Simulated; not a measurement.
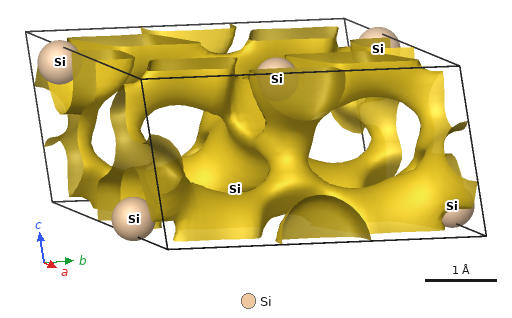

The picture shows: Si. Isosurface of the ELF at 0.65 (yellow), seen slightly off an axis. Only the valence region is drawn (cores and ρ < 0.01 e/Å³ removed).

Space group C2/m; a structure from a database of computed crystals, not necessarily the ambient phase; changed on purpose from its base cell (atom 1 (Si) moved by (-0.200, +0.000) A along x and y); not relaxed (largest force 1.4 eV/Å); computed pressure about 2 GPa in this cell.

All numbers below come from DFT LDA, scalar-relativistic, plane waves, PAW.

Core electrons are frozen (PAW), and the valence fields are smoothed inside the atomic spheres.

```
CELL_PARAMETERS angstrom
4.76483 0.00000 -2.61060
0.00000 4.76483 0.00000
0.00000 0.00000 2.61060
ATOMIC_POSITIONS crystal
Si 0.72901 0.00000 0.10401
Si 0.22901 0.50000 0.10401
Si 0.27099 0.00000 0.89599
Si 0.77099 0.50000 0.89599
```

Q: Describe the localisation domains.

A: The ELF exceeds this value in one network that runs through the whole crystal, counted in one cell of 4 atoms. Regions shared between cells count once. There are no localised bonds or lone pairs at this value.

Values along some short contacts:
Si–Si (2.28 Å): the ELF peaks at about 0.90 between the atoms. Si–Si (2.48 Å): the ELF peaks at about 0.85 between the atoms.

Run time: the LDA single point behind this (2 atoms in its input) took 54 s of wall time on 2 threads of virtual AMD Turin (Zen 5), with a peak memory of 1.5 GiB. Launch command: `dft run input.yaml --threads 2 --pin off --max-ram 5120MiB --backend cpu --events-out ev --progress --plain --runs-dir out`. The host was shared, and the program was a development build.
